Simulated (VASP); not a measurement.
**Run report: MoSe₂, Born-charge calculation (part 2 of 3)**

The same run, continued: MoSe₂ (P6₃/mmc, 6 atoms in the cell); Kohn-Sham DFT of a periodic cell, LDA, VASP PAW LDA potentials, recommended, no spin polarisation (VASP 6.6.1); cutoff 600 eV, 9×9×2 k-mesh, Gaussian smearing of 0.02 eV. The structure derives from a Materials Project entry.

Geometry of the input (Å; fractional positions):
```
3.2709  -0.0000  -0.0000
-1.6354  2.8327  -0.0000
0.0000  -0.0000  13.1335
Mo 0.6667  0.3333  0.7500
Mo 0.3333  0.6667  0.2500
Se 0.3333  0.6667  0.8769
Se 0.6667  0.3333  0.3769
Se 0.3333  0.6667  0.6231
Se 0.6667  0.3333  0.1231
```

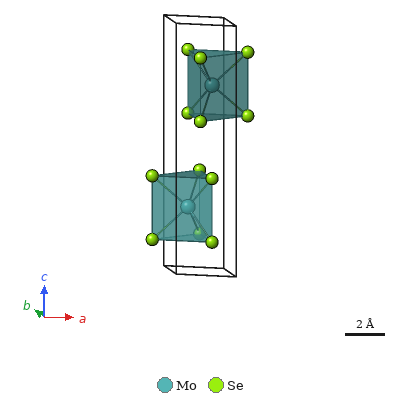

**Figure 1.** The structure (polyhedral view of the cell of the calculation, seen slightly off an axis; polyhedra are completed across the faces of the cell). An atom can appear more than once, as a periodic image.

Parts of OUTCAR, continued
```
 k-point     3 :      -0.1111    0.1111    0.0000
  band No.  band energies     occupation
      1     -54.4595      2.00000
      2     -54.4595      2.00000
      3     -28.8311      2.00000
      4     -28.8311      2.00000
      5     -28.6522      2.00000
      6     -28.6522      2.00000
      7     -28.6256      2.00000
      8     -28.6256      2.00000
      9      -8.3384      2.00000
     10      -8.0983      2.00000
     11      -7.4424      2.00000
     12      -7.0906      2.00000
     13       0.1074      2.00000
     14       1.1297      2.00000
     15       2.7595      2.00000
     16       3.3801      2.00000
     17       3.4103      2.00000
     18       3.9923      2.00000
     19       4.0136      2.00000
     20       4.1123      2.00000
     21       4.5486      2.00000
     22       4.5942      2.00000
     23       4.8388      2.00000
     24       5.2237      2.00000
     25       5.6691      2.00000
     26       6.0227      2.00000
     27       8.4406      0.00000
     28       8.4963      0.00000
     29       8.5917      0.00000
     30       8.6979      0.00000
     31       8.8130      0.00000

 k-point     4 :       0.2222    0.0000    0.0000
  band No.  band energies     occupation
      1     -54.4514      2.00000
      2     -54.4514      2.00000
      3     -28.8128      2.00000
      4     -28.8128      2.00000
      5     -28.7383      2.00000
      6     -28.7383      2.00000
      7     -28.6454      2.00000
      8     -28.6454      2.00000
      9      -7.8512      2.00000
     10      -7.6254      2.00000
     11      -7.1569      2.00000
     12      -6.8550      2.00000
     13       0.6196      2.00000
     14       1.5508      2.00000
     15       2.2647      2.00000
     16       2.4150      2.00000
     17       2.5671      2.00000
     18       3.0406      2.00000
     19       3.9765      2.00000
     20       4.0368      2.00000
     21       4.4400      2.00000
     22       4.4520      2.00000
     23       4.4911      2.00000
     24       5.1297      2.00000
     25       5.1989      2.00000
     26       5.3241      2.00000
     27       7.5604      0.00000
     28       8.2640      0.00000
     29       8.2972      0.00000
     30       8.3469      0.00000
     31       8.5162      0.00000

 k-point     5 :      -0.2222    0.2222    0.0000
  band No.  band energies     occupation
      1     -54.4514      2.00000
      2     -54.4514      2.00000
      3     -28.8128      2.00000
      4     -28.8128      2.00000
      5     -28.7383      2.00000
      6     -28.7383      2.00000
      7     -28.6454      2.00000
      8     -28.6454      2.00000
      9      -7.8512      2.00000
     10      -7.6254      2.00000
     11      -7.1569      2.00000
     12      -6.8550      2.00000
     13       0.6196      2.00000
     14       1.5508      2.00000
     15       2.2647      2.00000
     16       2.4150      2.00000
     17       2.5671      2.00000
     18       3.0407      2.00000
     19       3.9764      2.00000
     20       4.0367      2.00000
     21       4.4401      2.00000
     22       4.4520      2.00000
     23       4.4912      2.00000
     24       5.1298      2.00000
     25       5.1989      2.00000
     26       5.3242      2.00000
     27       7.5604      0.00000
     28       8.2639      0.00000
     29       8.2972      0.00000
     30       8.3469      0.00000
     31       8.5161      0.00000

 [... the levels of 18 k-points are left out ...]

 k-point    24 :       0.4444    0.3333    0.0000
  band No.  band energies     occupation
      1     -54.4336      2.00000
      2     -54.4336      2.00000
      3     -28.8627      2.00000
      4     -28.8627      2.00000
      5     -28.7724      2.00000
      6     -28.7724      2.00000
      7     -28.7518      2.00000
      8     -28.7518      2.00000
      9      -6.4246      2.00000
     10      -6.3437      2.00000
     11      -6.3137      2.00000
     12      -6.2331      2.00000
     13       0.7150      2.00000
     14       0.8978      2.00000
     15       0.9123      2.00000
     16       1.0318      2.00000
     17       2.1040      2.00000
     18       2.4767      2.00000
     19       2.5445      2.00000
     20       2.8952      2.00000
     21       2.9942      2.00000
     22       3.2117      2.00000
     23       3.9084      2.00000
     24       4.2734      2.00000
     25       5.6144      2.00000
     26       5.7893      2.00000
     27       7.6638      0.00000
     28       7.9145      0.00000
     29       8.2643      0.00000
     30       8.5980      0.00000
     31       8.8540      0.00000

 [... further k-points ...]

  FORCE on cell =-STRESS in cart. coord.  units (eV):
  Direction    XX          YY          ZZ          XY          YZ          ZX
  --------------------------------------------------------------------------------------
  -------------------------------------------------------------------------------------
  Total       -1.6192987     -1.6187338     -2.0354251      0.0004840      0.0000000      0.0000000
  in kB      -21.3205950    -21.3131581    -26.7995492      0.0063731      0.0000000      0.0000000
  external PRESSURE =     -23.1444341 kB  Pullay stress =       0.0000000 kB

 VOLUME and BASIS-vectors are now :
 -----------------------------------------------------------------------------
  energy-cutoff  :      600.00
  volume of cell :      121.69
      direct lattice vectors                 reciprocal lattice vectors
     3.270880000  0.000000000  0.000000000     0.305728122  0.176512536  0.000000000
    -1.635440000  2.832660000  0.000000000     0.000000000  0.353025072  0.000000000
     0.000000000  0.000000000 13.133460000     0.000000000  0.000000000  0.076141398

 POSITION                                       TOTAL-FORCE (eV/Angst)
 -----------------------------------------------------------------------------------
      1.63546      0.94421      9.85009        -0.000583      0.000336      0.000000
     -0.00002      1.88845      3.28336         0.000583     -0.000336      0.000000
     -0.00002      1.88845     11.51647         0.000291     -0.000168     -0.172784
      1.63546      0.94421      4.94974        -0.000291      0.000168     -0.172784
     -0.00002      1.88845      8.18372         0.000291     -0.000168      0.172784
      1.63546      0.94421      1.61699        -0.000291      0.000168      0.172784
 -----------------------------------------------------------------------------------
    total drift:                                0.000000      0.000000      0.000000

  FREE ENERGIE OF THE ION-ELECTRON SYSTEM (eV)
  ---------------------------------------------------
  free  energy   TOTEN  =       -45.2445767537 eV

  energy  without entropy=      -45.2445767537  energy(sigma->0) =      -45.24457675

 HEAD OF MICROSCOPIC STATIC DIELECTRIC TENSOR (INDEPENDENT PARTICLE, excluding Hartree and local field effects)
 ------------------------------------------------------
          17.453377     0.000111    -0.000000
           0.000111    17.453441     0.000000
           0.000000    -0.000000    11.458013
 ------------------------------------------------------

 Free energy of the ion-electron system (eV)
  ---------------------------------------------------
  ---------------------------------------------------
  free energy    TOTEN  =        -5.46856567 eV

  energy without entropy =       -5.46856567

------------------------ aborting loop because EDIFF is reached ----------------------------------------

--------------------------------------- Ionic step        2  -------------------------------------------

------------------------ aborting loop because EDIFF is reached ----------------------------------------

--------------------------------------- Ionic step        3  -------------------------------------------

------------------------ aborting loop because EDIFF is reached ----------------------------------------

 PIEZOELECTRIC TENSOR FIELD DIRECTION 3  (e Angst)
 -----------------------------------------------------------------------------
    -0.00001  0.00000 -0.00000           ( -0.00000  0.00000  0.00000)
     0.00000 -0.00001 -0.00000           (  0.00000  0.00000  0.00000)
     0.00000  0.00000  0.00004           (  0.00000  0.00000  0.00000)

 PIEZOELECTRIC TENSOR FIELD DIRECTION 3  (C/m^2)
 -----------------------------------------------------------------------------
    -0.00000  0.00000 -0.00000
     0.00000 -0.00000 -0.00000
     0.00000  0.00000  0.00001

[... ionic steps 4 to 9 ...]

--------------------------------------- Ionic step       10  -------------------------------------------

------------------------ aborting loop because EDIFF is reached ----------------------------------------

[... ionic steps 11 to 11 ...]

--------------------------------------- Ionic step       12  -------------------------------------------

 Free energy of the ion-electron system (eV)
  ---------------------------------------------------
  ---------------------------------------------------
  free energy    TOTEN  =        -0.12250311 eV

  energy without entropy =       -0.12250311

------------------------ aborting loop because EDIFF is reached ----------------------------------------

 INTERNAL STRAIN TENSOR  FOR ION    3  DIRECTION 3   (eV/Angst):
 -----------------------------------------------------------------------------
    -9.61253 -0.01628 -0.09862
    -0.01628 -9.63129  0.05694
     0.04513 -0.02605-27.08255

 MACROSCOPIC STATIC DIELECTRIC TENSOR (including local field effects in DFT)
 ------------------------------------------------------
          16.458559     0.000089     0.000000
           0.000089    16.458602     0.000000
           0.000000     0.000000     7.728950
 ------------------------------------------------------

 PIEZOELECTRIC TENSOR (including local field effects)  for field in x, y, z        (e  Angst)
          XX          YY          ZZ          XY          YZ          ZX
  --------------------------------------------------------------------------------
  x     0.00000     0.00000     0.00000     0.00000     0.00000     0.00000
  y     0.00000     0.00000     0.00000     0.00000     0.00000     0.00000
  z     0.00000     0.00000     0.00000     0.00000     0.00000     0.00000

 PIEZOELECTRIC TENSOR (including local field effects)  for field in x, y, z        (C/m^2)
          XX          YY          ZZ          XY          YZ          ZX
  --------------------------------------------------------------------------------
  x     0.00000     0.00000     0.00000     0.00000     0.00000     0.00000
  y     0.00000     0.00000     0.00000     0.00000     0.00000     0.00000
  z     0.00000     0.00000     0.00000     0.00000     0.00000     0.00000

 BORN EFFECTIVE CHARGES (including local field effects) (in |e|, cummulative output)
 ---------------------------------------------------------------------------------
 ion    1
    1    -1.84934     0.00007     0.00000
    2     0.00007    -1.84924     0.00000
    3     0.00000     0.00000    -0.96261
 ion    2
    1    -1.84934     0.00007     0.00000
    2     0.00007    -1.84924     0.00000
    3     0.00000     0.00000    -0.96261
 ion    3
    1     0.92467    -0.00004    -0.00023
    2    -0.00004     0.92462     0.00013
    3    -0.00001     0.00000     0.48130
 ion    4
    1     0.92467    -0.00004     0.00023
    2    -0.00004     0.92462    -0.00013
    3     0.00001    -0.00000     0.48130
 ion    5
    1     0.92467    -0.00004     0.00023
    2    -0.00004     0.92462    -0.00013
    3     0.00001    -0.00000     0.48130
 ion    6
    1     0.92467    -0.00004    -0.00023
    2    -0.00004     0.92462     0.00013
    3    -0.00001     0.00000     0.48130

 INTERNAL STRAIN TENSOR FOR ION    6 for displacements in x,y,z  (eV/Angst):
          X           Y           Z          XY          YZ          ZX
  --------------------------------------------------------------------------------
  x    -0.00248     0.00216     0.00001     3.31699     0.00032    12.23523
  y     3.23949    -3.23929    -0.00001     0.12745    13.20605     0.00034
  z     9.61253     9.63129    27.08255     0.01628     0.02605     0.09862

 SECOND DERIVATIVES (NOT SYMMETRIZED)
```

The VASP run behind this (6 atoms in its input) took 78 min (wall time) on one MPI rank of AMD EPYC 9R14 (Zen 4). Launch command: `mpirun -np 1 vasp_std > vasp.out`. The host was shared with other jobs, which can slow a run.
